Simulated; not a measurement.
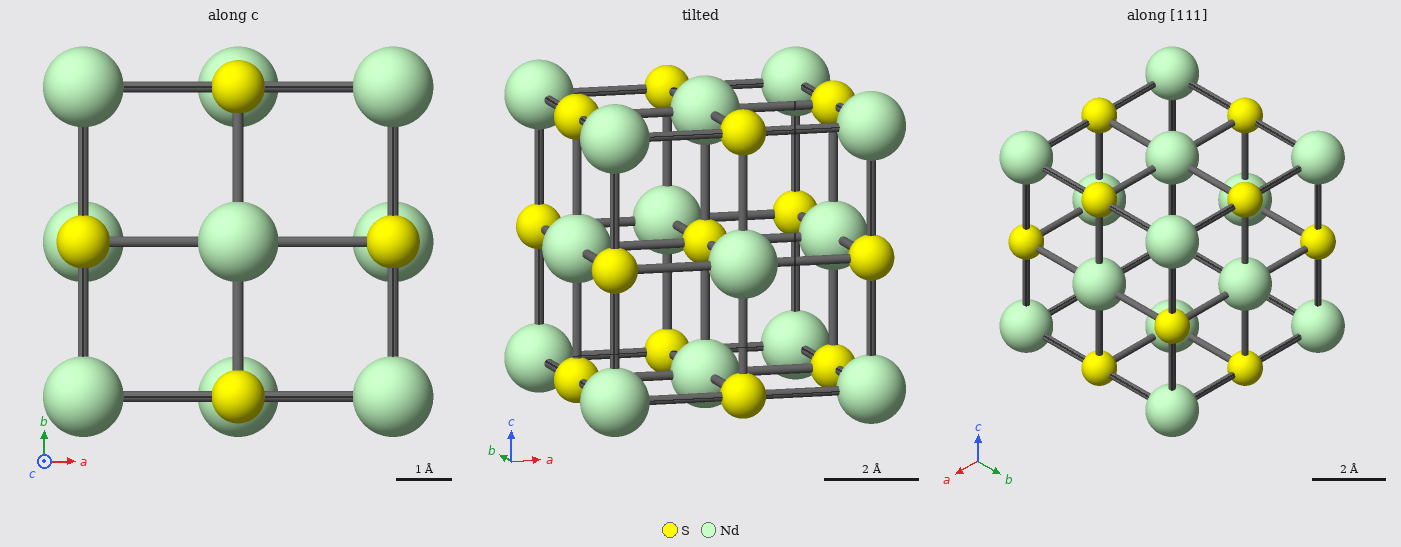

View along the c axis, slightly off an axis and along [111], drawn as a ball-and-stick model. The lines enclose the conventional unit cell; boundary atoms appear with their images.

> Find the formula by counting the atoms in the cell.

NdS. The cell holds 4 Nd, 4 S, counting shared atoms by their share.

> Lattice type?

Face-centred cubic.

> Which known structure type is this?

Rock salt (NaCl type).

> What lies around S?

Each S has six Nd in an octahedral arrangement at about 2.9 Å.

> Describe the bonded network.

The bonds build a three-dimensional framework.

It goes back to a structure as deposited in the Crystallography Open Database. Earlier steps of the study may have refined or changed the cell and positions. A calculation with the program used it as input.

At this level of theory the cell isn't at rest (compressed, at 6 GPa), so its distances can differ from those at equilibrium, the more so the softer the solid.

The run behind this (4 atoms in its input) took 1.7 min on 2 threads (processor not recorded). The program was a development build.
